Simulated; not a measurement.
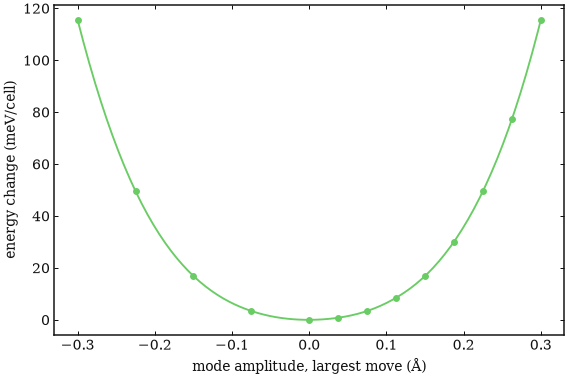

The picture above shows the energy change against mode amplitude.

How it was computed, with an electronic-structure code: a normal mode of the cell frozen into a crystal at growing amplitude, by plane-wave density functional theory with PAW datasets, free energies less that of the undisturbed cell, pressure positive in compression; scalar-relativistic. Level: LDA, no spin polarisation.

> For which of these solids was it computed?
A. SiO₂, P6_422 (No. 181), 13.5 Å³/atom
B. C, P6/mmm (No. 191), 8.2 Å³/atom
C. Al₂O₃, R-3 (No. 148), 8.7 Å³/atom

A, SiO₂: energy change from 0.0 meV/cell to 115.6 meV/cell. The others give: Al₂O₃, energy change from 0.0 meV/cell to 277.5 meV/cell; C, energy change from 0.0 meV/cell to 713.9 meV/cell.

Run times: 27 of the runs behind this (LDA single point; inputs of 9 to 10 atoms) took 2.8 to 56 s of wall time each (median 11 s), on 2 threads of AMD EPYC (Zen 3) or virtual AMD Turin (Zen 5). The hosts were shared, and the program was a development build.
